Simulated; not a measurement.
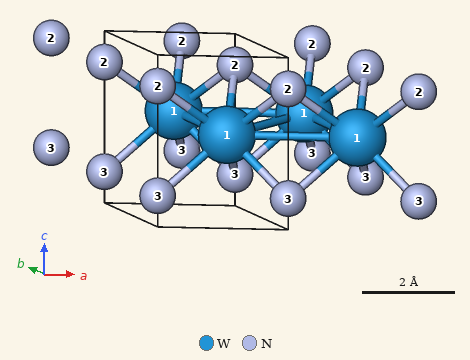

**Figure 1.** The structure (ball-and-stick view of the cell of the calculation, repeated 2 × 2 × 1, seen slightly off an axis; atoms are numbered from 1 in the order of the input). An atom can appear more than once, as a periodic image.

Run report: WN₂, band-structure calculation

- system: WN₂ (3 atoms in the cell)
- method: DFT, PBE, plane waves, PAW, no spin polarisation

The structure derives from a Materials Project entry. The geometry comes from this level: r2SCAN (a point of a series of strains). It belongs to a series of runs on one base structure; here: hydrostatic strain -1.0%. Figures and captions count atoms from 1; the log counts them from 0 in places.

Input file:
```yaml
crystal:
  lattice:
    - [2.8820844787, 0.0, 0.0]
    - [-1.4410422394, 2.4959583744, 0.0]
    - [0.0, 0.0, 3.8554478247]
  atoms:
    - { symbol: W, position: [0.6666666667, 0.3333333333, 0.5] }
    - { symbol: "N", position: [0.0, 0.0, 0.8185674083] }
    - { symbol: "N", position: [0.0, 0.0, 0.1814325917] }
kpoints:
  mp_grid: { grid: [12, 12, 6] }
  band_path:
    path:
      - [0.0, 0.0, 0.0]
      - [0.5, 0.0, 0.0]
      - [0.3333333333, 0.3333333333, 0.0]
      - [0.0, 0.0, 0.5]
      - [0.5, 0.0, 0.5]
      - [0.3333333333, 0.3333333333, 0.5]
      - [0.3, 0.3, 0.5]
      - [0.268229, 0.268229, -0.5]
    npoints: 1
hamiltonian:
  xc: pbe
scf:
  occupations: { method: fermi_dirac, width: 0.02 }
  n_extra_bands: 4
output:
  forces: true
  stress: true
  eigenvalues: true
  write_density: true
  write_potential: true
  elf: true
  volumetric_format: npy
```

Launch command:
```bash
dft run input.yaml --threads 4 --pin off --max-ram 3686MiB --backend cpu --events-out ev --progress --plain --runs-dir out
```

Output:
```
scf.n_extra_bands = 4 over 12 filled bands (N_el = 24.0): the run solves 16 bands
Engine: dft, aarch64-unknown-linux-gnu
Pseudopotentials: kind: paw
Pseudopotential: W, paw, valence charge 14, recommended cutoff 420 eV (normal), W.paw
Pseudopotential: N, paw, valence charge 5, recommended cutoff 420 eV (normal), N.paw
Functional definition: PBE
  parameter kappa = 0.804
  parameter beta = 0.06672455060314922
  exchange = pbe_x(kappa = kappa, mu = beta*pi^2/3)
  correlation = pbe_c(beta = beta)
Crystal: 3 atoms, lattice volume = 27.734 Å³
Basis set: ecut = 420 eV, 529 PW (Γ), exchange–correlation on 40×40×54 points (8 copies of the dense FFT grid, shifted against one another)
Bands: 16, of which v1, the nominal top of the filled ones, is band 12 counted from 1 (11 counted from 0)
Symmetry: 12 space group operations
Space group: P-6m2 (ITA 187), of the structure as read, at distance tolerance 3.0e-5 Å
k-points: 76 of 864 (time reversal used)
Non-local potential: W, projectors of the file, l = 0: 3, l = 1: 2, l = 2: 2, l = 3: 1
Non-local potential: N, projectors of the file, l = 0: 2, l = 1: 2, l = 2: 1
PAW form: soft (Blöchl's): semilocal exchange-correlation on the pseudo side does not see the compensation charge
PAW one-centre angular grid: W, 590 points (default); XC on 64 Gauss nodes
PAW one-centre angular grid: N, 110 points (default); XC on 64 Gauss nodes
Initial density: superposition of atomic densities (neutral atoms: chi_scale 0, normalization atom), corrected by the library's trained network
Initial wavefunctions: pseudopotential atomic-orbital guess
Functional: x = pbe(κ = 0.804, μ = 0.2195149727645171), c = pbe(β = 0.06672455060314922)
SCF iter   1: F=—  HF=-11153.548392 eV  |F-HF|=—  |Δ(HF+E_count)|=         —  Δρ=1.16e-2  dr2=1.78e-2  ethr=1.77e-3  ⟨swp⟩=6.1  Hψ=6519  notcnv=0
preconditioner: auto → none  [insulator: Δε(μ)=1.245 eV  Ē_g=12.245 eV  σ=0.020 eV  W_gap=1.00  n_scr=8 (ndim 8)  ℏωp=28.2 eV  f_vac=0.000  D(μ)=0.00/eV (n_scr^D=0)  ε∞_Penn≈6.3]
SCF iter   2: F=—  HF=-11153.548203 eV  |F-HF|=—  |Δ(HF+E_count)|=   1.89e-4  Δρ=5.54e-3  dr2=3.23e-3  ethr=7.41e-5  ⟨swp⟩=2.0  Hψ=2137  notcnv=0
SCF iter   3: F=—  HF=-11153.548869 eV  |F-HF|=—  |Δ(HF+E_count)|=   6.66e-4  Δρ=5.37e-4  dr2=4.99e-5  ethr=1.34e-5  ⟨swp⟩=2.8  Hψ=2014  notcnv=0
SCF iter   4: F=—  HF=-11153.548865 eV  |F-HF|=—  |Δ(HF+E_count)|=   3.89e-6  Δρ=1.28e-4  dr2=1.34e-6  ethr=2.08e-7  ⟨swp⟩=2.1  Hψ=1786  notcnv=0
iter 5 did not close the SCF: its close was put off for the readings that it lacked (scf_convergence_deferred on its scf_iter line)
SCF iter   5: F=-11153.548866 eV  HF=-11153.548866 eV  |F-HF|=1.97e-8  |Δ(HF+E_count)|=   1.21e-6  Δρ=2.47e-5  dr2=5.11e-8  ethr=5.58e-9  ⟨swp⟩=2.1  Hψ=2056  notcnv=0
SCF iter   6: F=-11153.548866 eV  HF=-11153.548866 eV  |F-HF|=1.07e-9  |Δ(HF+E_count)|=   2.82e-8  Δρ=4.41e-6  dr2=1.54e-9  ethr=2.13e-10  ⟨swp⟩=7.0  Hψ=7843  notcnv=0
SCF 1 converged in 6 iterations: F = -11153.548866 eV  dr2 = 1.54e-9
  greatest PAW one-centre occupation: 1.000 electrons in one spin orbital (limit 2), on the W atom at site 0 (counted from 0), in its partial waves of l = 0
NSCF: frozen V_eff on 8 k-points
SCF converged after 6 iterations
Free energy (F): -11153.548866 eV
Harris-Foulkes:  -11153.548866 eV  (|F-HF|=1.07e-9)
Internal energy: -11153.548866 eV  (E = F + TS)
E sigma→0 (E₀):  -11153.548866 eV
Fermi energy:    19.107960 eV
--- Per-component energies (eV) ---
  E_band       = -70.931615
  E_kinetic    = 719.917094
  E_local      = -1033.286837  (includes V_loc(G=0)·N_el)
  E_nonlocal   = 90.543008
  E_hartree    = 354.532871
  E_xc         = -388.622715
  E_vxc        = -393.626354  (∫ρ·V_xc dr)
  E_paw        = -8817.280080  (= ΣΔE_a)
  E_vpaw       = -163.544351  (= ΣTr[D̂ρ^β])
  E_aug_tail   = 0.000134  (compensation charges beyond the density's cutoff)
  E_ewald      = -2079.352340
  E_smearing   = -0.000000  (= −TS)
  E_closure    = 0.000000  (closes the sum)
  Σ components = -11153.548866   (vs F -11153.548866, Δ=0.00e0)
--- Forces (eV/Å), atoms counted from 1 ---
  atom   1  W      0.00000000    -0.00000000    -0.00000000
  atom   2  N      0.00000000    -0.00000000     0.10853030
  atom   3  N      0.00000000    -0.00000000    -0.10853030
  max |Σ_I F_I| component: 7.40e-16 eV/Å
--- Stress (GPa, compression-positive) ---
       15.822186      -0.000000      -0.000000
       -0.000000      15.822186      -0.000000
       -0.000000      -0.000000      21.567957
  P = ⅓ Tr σ = 17.7374 GPa (177.374 kbar)
--- Band table (eV; the first three rows and the last of 76) ---
  k-point 0: bands = ["-56.1822", "-20.4667", "-20.1952", "-20.1952", "-2.6298", "6.4697", "6.9429", "12.1615", "12.1615", "16.3049", "16.3049", "17.2639", "19.8692", "19.8692", "22.1049", "22.9391"]
  k-point 1: bands = ["-56.1820", "-20.4787", "-20.1948", "-20.1948", "-2.4145", "4.6545", "8.9535", "12.3175", "12.3175", "15.7153", "15.7153", "17.0345", "20.4035", "20.4035", "22.2265", "22.8749"]
  k-point 2: bands = ["-56.1818", "-20.5021", "-20.1938", "-20.1938", "-1.8887", "3.0313", "11.1865", "12.7652", "12.7652", "14.6639", "14.6639", "16.1210", "20.9947", "20.9947", "22.8191", "23.0315"]
  k-point 75: bands = ["-56.1036", "-20.9184", "-20.7929", "-20.2815", "-1.1690", "4.8166", "9.3213", "10.8321", "12.1530", "14.6256", "14.7348", "18.4958", "20.2463", "20.3997", "23.0331", "24.4091"]
```

File bands.tsv:
```
# k_distance	band_0	band_1	band_2	band_3	band_4	band_5	band_6	band_7	band_8	band_9	band_10	band_11	band_12	band_13	band_14	band_15
# fermi_ev = 19.107960
# lock_threshold_ev = 1e-6
# [0, 0, 0] at k_distance = 0.000000
# [0.5, 0, 0] at k_distance = 1.258672
# [0.3333333333, 0.3333333333, 0] at k_distance = 1.985366
# [0, 0, 0.5] at k_distance = 3.651593
# [0.5, 0, 0.5] at k_distance = 4.910265
# [0.3333333333, 0.3333333333, 0.5] at k_distance = 5.636960
# [0.3, 0.3, 0.5] at k_distance = 5.782299
# [0.268229, 0.268229, -0.5] at k_distance = 7.417866
# levels_relative_to = fermi_ev
# free_energy_ev = -11153.548866
# largest_residual_norms_ev = 3.807e-4 1.328e-4 1.511e-4 8.812e-4 7.542e-4 9.849e-4 1.260e-3 8.958e-4 1.432e-3 1.096e-3 1.388e-3 1.176e-3 8.154e-4 1.331e-3 1.679e-3 1.074e-3
0.000000	-75.290115	-39.574706	-39.303175	-39.303175	-21.737714	-12.638244	-12.165110	-6.946470	-6.946470	-2.803050	-2.803050	-1.844015	0.761288	0.761288	2.996908	3.831125
1.258672	-75.220652	-40.259180	-39.517754	-39.387310	-20.248323	-13.896967	-11.131773	-9.397800	-5.792377	-4.685657	-3.828622	-2.959220	2.691524	2.968973	5.062395	7.036575
1.985366	-75.211915	-40.034818	-39.905480	-39.363703	-20.045502	-13.870858	-10.159658	-8.934917	-7.916530	-6.834561	-2.098508	-1.396622	0.694120	4.375489	4.440875	7.694352
3.651593	-75.289635	-39.621827	-39.301345	-39.301345	-20.649985	-16.789613	-6.514958	-5.860480	-5.860480	-5.161022	-5.161022	-3.986814	1.981016	1.981016	4.172001	4.172001
4.910265	-75.220244	-40.250183	-39.514827	-39.415373	-20.347598	-14.712919	-9.472147	-7.491377	-7.285129	-6.277199	-2.657841	-1.712109	3.402654	3.442534	3.709224	4.260009
5.636960	-75.211516	-40.026316	-39.900883	-39.389495	-20.276979	-14.291334	-9.786650	-8.275865	-6.954953	-4.482381	-4.373117	-0.612125	1.138300	1.291732	3.925151	5.301149
5.782299	-75.212790	-40.061667	-39.843724	-39.393321	-20.285561	-14.334978	-9.716749	-8.288479	-6.912326	-5.090477	-3.754371	-0.769657	0.742631	2.004861	3.923044	5.165943
7.417866	-75.216713	-40.085524	-39.753967	-39.405080	-20.309900	-14.459631	-9.507026	-8.315857	-6.791389	-5.656350	-3.167832	-1.181951	0.601022	2.894685	3.884138	4.847432
```

File rho_z.tsv:
```
# z_ang	rho[e/angstrom^3]
# format = dft-planar-average/11
# lattice	2.882084479	0.000000000	0.000000000
# lattice	-1.441042239	2.495958374	0.000000000
# lattice	0.000000000	0.000000000	3.855447825
# sites	3
# site	74	1.441042239	0.831986125	1.927723912
# site	7	-0.000000000	-0.000000000	3.155943934
# site	7	-0.000000000	-0.000000000	0.699503891
0.000000	3.500144e-1
0.142794	3.803383e-1
0.285589	4.679633e-1
0.428383	5.916641e-1
0.571177	7.216809e-1
0.713972	8.218050e-1
0.856766	8.499922e-1
0.999561	8.189349e-1
1.142355	8.030375e-1
1.285149	8.737294e-1
1.427944	1.043589e0
1.570738	1.249059e0
1.713532	1.406106e0
1.856327	1.479334e0
1.999121	1.479334e0
2.141915	1.406106e0
2.284710	1.249059e0
2.427504	1.043589e0
2.570299	8.737294e-1
2.713093	8.030375e-1
2.855887	8.189349e-1
2.998682	8.499922e-1
3.141476	8.218050e-1
3.284270	7.216809e-1
3.427065	5.916641e-1
3.569859	4.679633e-1
3.712653	3.803383e-1
```

File v_z.tsv:
```
# z_ang	v_es[eV]	v_tot[eV]
# format = dft-planar-average/11
# xc	pbe
# density_cutoff_ev	1680
# datasets	W=:simpson_from_first_knot:soft	N=:simpson_from_first_knot:soft
# lattice	2.882084479	0.000000000	0.000000000
# lattice	-1.441042239	2.495958374	0.000000000
# lattice	0.000000000	0.000000000	3.855447825
# sites	3
# site	74	1.441042239	0.831986125	1.927723912
# site	7	-0.000000000	-0.000000000	3.155943934
# site	7	-0.000000000	-0.000000000	0.699503891
0.000000	1.775324e1	8.298299e0
0.142794	1.670441e1	7.026793e0
0.285589	1.437009e1	3.958477e0
0.428383	1.179561e1	4.284163e-1
0.571177	9.721822e0	-2.498858e0
0.713972	8.535646e0	-4.342084e0
0.856766	8.114431e0	-5.170971e0
0.999561	7.883353e0	-5.667086e0
1.142355	7.032716e0	-6.762432e0
1.285149	5.206548e0	-8.971584e0
1.427944	2.434130e0	-1.233185e1
1.570738	-7.003783e-1	-1.617560e1
1.713532	-3.148684e0	-1.923202e1
1.856327	-4.443478e0	-2.089151e1
1.999121	-4.443478e0	-2.089151e1
2.141915	-3.148684e0	-1.923202e1
2.284710	-7.003783e-1	-1.617560e1
2.427504	2.434130e0	-1.233185e1
2.570299	5.206548e0	-8.971584e0
2.713093	7.032716e0	-6.762432e0
2.855887	7.883353e0	-5.667086e0
2.998682	8.114431e0	-5.170971e0
3.141476	8.535646e0	-4.342084e0
3.284270	9.721822e0	-2.498858e0
3.427065	1.179561e1	4.284163e-1
3.569859	1.437009e1	3.958477e0
3.712653	1.670441e1	7.026793e0
```

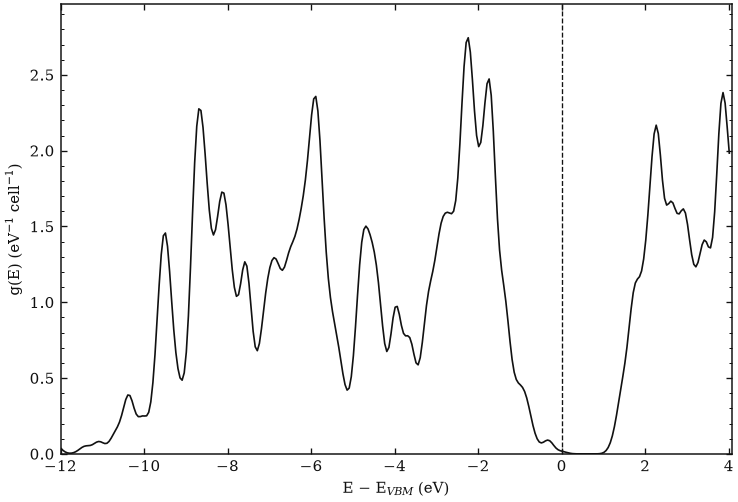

**Figure 2.** Density of states (the curve is built from the levels of the k mesh with Gaussians 0.3 eV wide, which also blur the band edges), with energies from the valence-band top. There is a gap of 1.25 eV on the k-point mesh. Small ripples come from the finite k-point mesh.

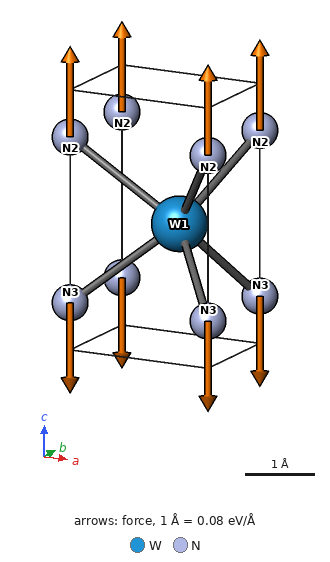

**Figure 3.** Forces on the atoms as orange arrows (ball-and-stick view of the cell of the calculation, seen slightly off an axis; atoms are numbered from 1 in the order of the input). The largest act on N2, N3 (0.11 eV/Å). The geometry is not a stationary point of this energy.

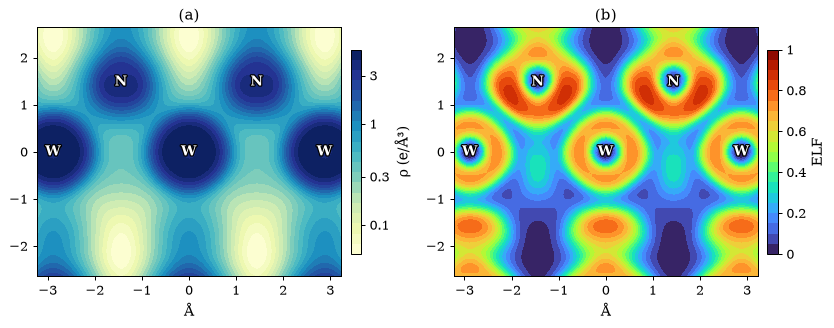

**Figure 4.** (a) valence electron density; (b) electron localisation function on the (101) plane of the conventional cell. The section cuts through W and N sites. W–N (2.07 Å): ρ at the midpoint is about 0.83 e/Å³; the ELF is about 0.25 at the midpoint. W–W (2.88 Å): ρ is about 0.35 e/Å³ halfway; the ELF is about 0.30 at the midpoint. Away from the nuclei the density in this plane falls to 0.05 e/Å³ at its lowest. The strong features right at W lie inside the PAW spheres (semicore, d or f shells) and say nothing about bonding. Core electrons are frozen (PAW), so the fields are smoothed inside the atomic spheres.

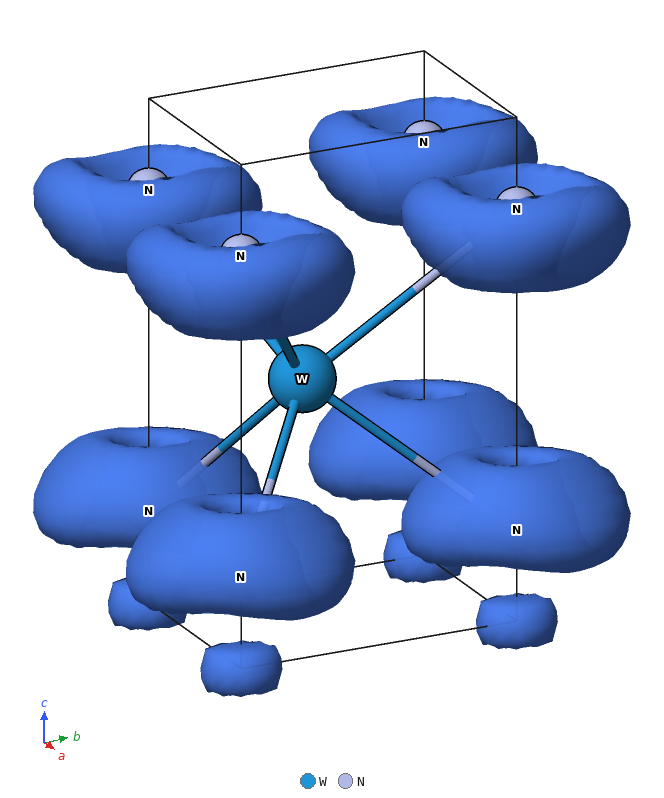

**Figure 5.** Isosurface of the electron localisation function at 0.75 (blue), seen slightly off an axis. Only the valence region is drawn (cores and ρ < 0.01 e/Å³ removed). Sticks mark near contacts. The outline is the cell set on symmetry axes. Profiles from the grid: N–N (1.40 Å): the ELF peaks at about 0.85 between the atoms (localised, shared-pair bonding). W–N (2.07 Å): the ELF is about 0.25 at the midpoint.

Results in brief:

```json
{"quantity": "outcome", "value": "converged"}
{"quantity": "space group (tolerance 0.01 Å)", "value": "P-6m2 (187)"}
{"quantity": "electrons treated", "value": "24"}
{"quantity": "free energy", "value": "−11153.5489 eV"}
{"quantity": "Fermi energy", "value": "19.108 eV"}
{"quantity": "gap on the k-point mesh", "value": "1.25 eV"}
{"quantity": "pressure", "value": "17.74 GPa"}
{"quantity": "largest force (length of the vector)", "value": "0.109 eV/Å"}
{"quantity": "hardware", "value": "4 threads of Arm Neoverse N1, 54 GiB of memory available, shared host"}
{"quantity": "wall time", "value": "2.6 s (CPU time 8.4 s)"}
{"quantity": "peak memory", "value": "0.33 GiB"}
```

Notes:

Spin–orbit coupling is left out, which matters for W. The cell is under a pressure of 17.7 GPa at this level, so it is not at its equilibrium volume.
